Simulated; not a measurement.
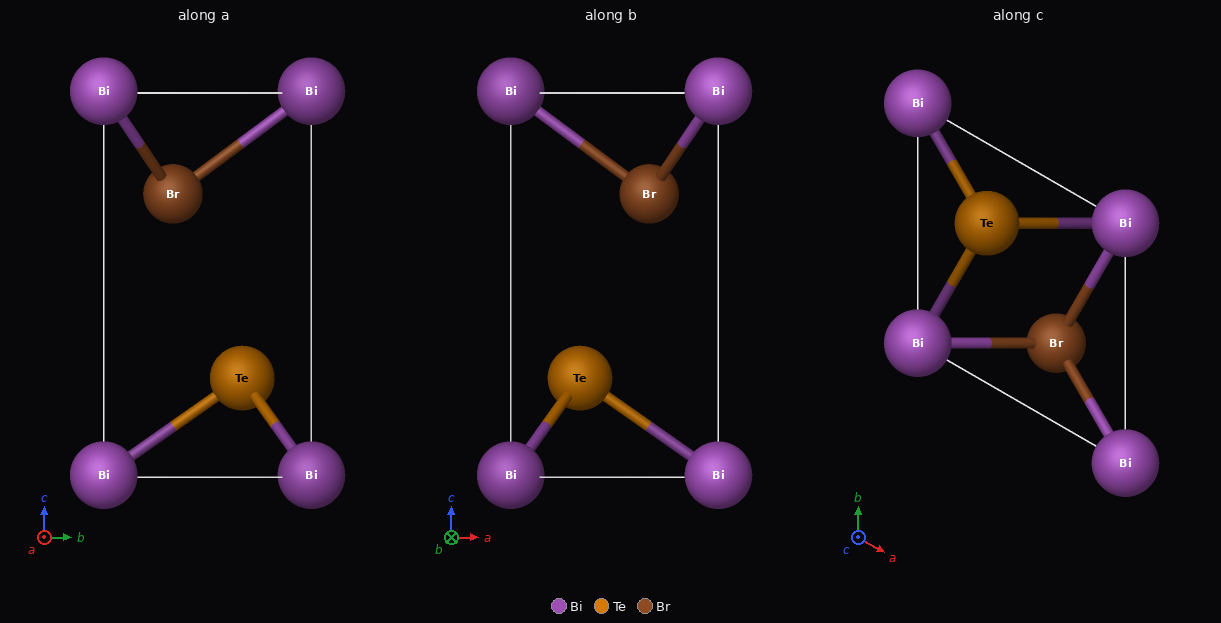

This ball-and-stick model is shown along the a axis, along the b axis and along the c axis. The conventional unit cell is outlined; an atom on or near a face, edge or corner is repeated at each equivalent position.

Bond cut-offs: Bi–Br up to 3.48 Å, Bi–Te up to 3.72 Å (cut-off distances).

The composition is BiTeBr.

**How is Te coordinated?**

Three Bi in a trigonal pyramidal arrangement.

**Describe the bonded network.**

The bonds build BiTeBr layers parallel to (001).

Its origin is a structure listed in the Materials Project. It was relaxed at fixed volume with DFT PBEsol, scalar-relativistic, plane waves, PAW.

A run of the PBEsol fixed-volume relaxation behind this took 47 s (wall time) on one thread of Arm Neoverse V1. Shared host; development build.
